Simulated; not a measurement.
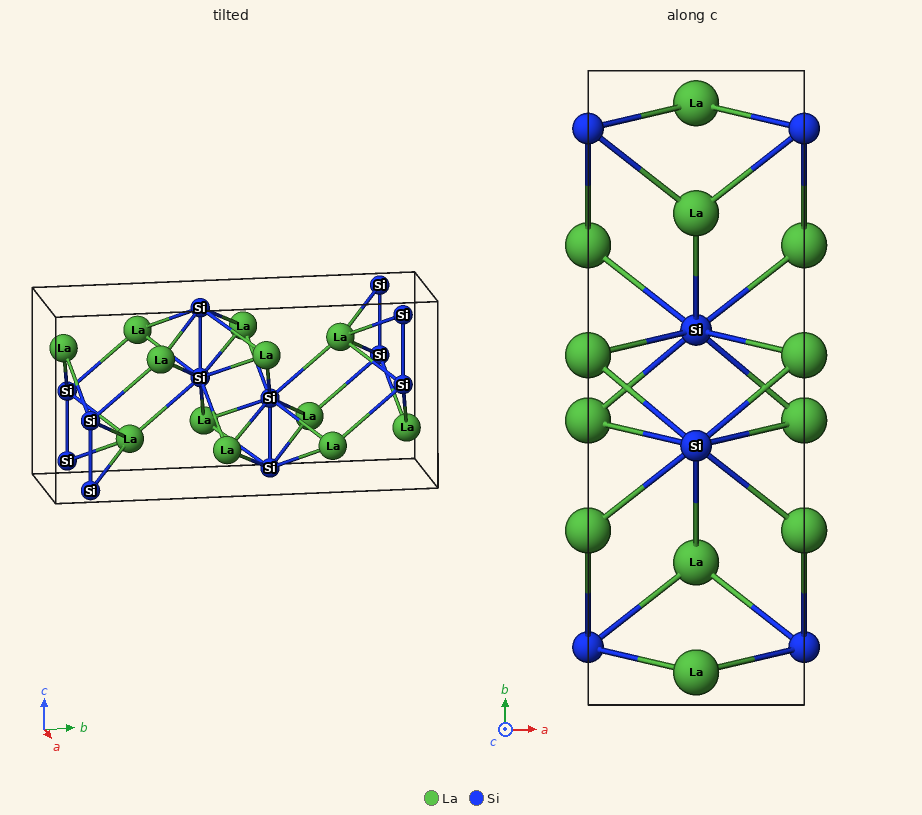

Drawn in the ball-and-stick manner and seen slightly off an axis and along the c axis. Lines trace the edges of the conventional unit cell. Cell: a = 4.59 Å, b = 13.46 Å, c = 6.64 Å, α = 90.00°, β = 90.00°, γ = 90.00°.

The model was built from a structure listed in the Materials Project. Earlier steps of the study may have refined or changed the cell and positions. It went into a calculation with the program.

Q: What structure is drawn here?

A: It has the composition LaSi. Space group: Cmcm (No. 63). Lattice: base-centred orthorhombic. Content of the cell: 8 La, 8 Si (Z = 8).

The numbers come from DFT PBE, scalar-relativistic, plane waves, PAW, using a 420 eV plane-wave basis, k-points about 0.24 Å⁻¹ apart, Gaussian smearing of 0.05 eV, no spin polarisation.

Q: How large a gap does the method give, if there is one?

A: No gap: in this calculation bands cross the Fermi level.

Q: List the Bader charges.

A: La +1.12 e; Si -1.12 e.

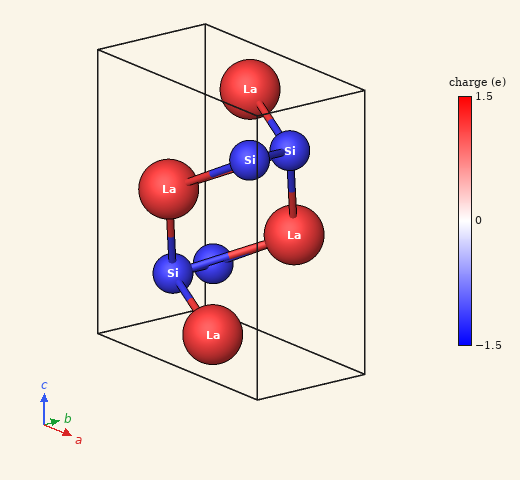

The atoms coloured by those charges. The run's cell of 8 atoms is drawn in a reduced setting, so axes and origin can differ from the first picture.

Q: Is this the optimised geometry for these settings?

A: Yes. The largest force is 0.01 eV/Å. The pressure is 0.0 GPa, close to zero.

The PBE single point behind this (8 atoms in its input) needed 67 s (wall time) on 4 threads of Arm Neoverse V1, with a peak memory of 1.5 GiB. Command: `dft run input.yaml --threads 4 --pin off --max-ram 8192MiB --backend cpu --events-out ev --progress --plain --runs-dir out`. The host was shared, and the program was a development build.
